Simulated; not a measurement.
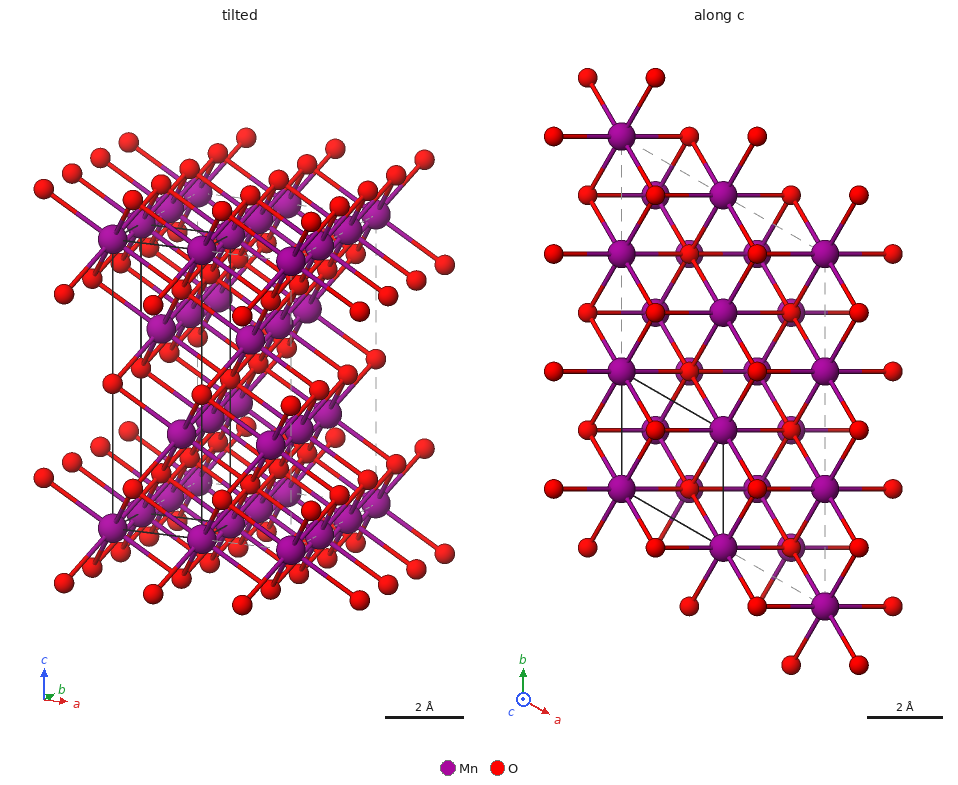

The figure gives a ball-and-stick picture of the atoms, viewed slightly off an axis and along the c axis. The structure is repeated 2×3×1 times; solid lines mark one conventional unit cell. A few atoms beyond the faces are included. Cell: a = 3.174 Å, b = 3.174 Å, c = 7.543 Å, α = 90.00°, β = 90.00°, γ = 120.00°.

What is this?

- The material is MnO.
- It belongs to space group R-3m (No. 166) and has a rhombohedral (trigonal R) lattice.
- The cell holds 6 atoms (3 Mn, 3 O), Z = 3.
- Each Mn atom is coordinated by six O in an octahedral arrangement at about 2.2 Å. O is linked to six Mn in an octahedral arrangement at about 2.2 Å.
- The bonds build a three-dimensional framework.

Its origin is a structure as deposited in the Crystallography Open Database. The cell was then strained or its atoms displaced on purpose. An electronic-structure calculation with the program was run on it.

At this level of theory the cell isn't at rest (stretched, at -16 GPa), so its distances can differ from those at equilibrium, the more so the softer the solid.

The run behind this (2 atoms in its input) took 2 min (wall time) on one thread of Arm Neoverse V1, with a peak memory of 1.4 GiB. The command was `dft run input.yaml --threads 1 --pin off --max-ram 3072MiB --backend cpu --events-out ev --progress --plain --runs-dir out`. The host was shared, and the program was a development build.
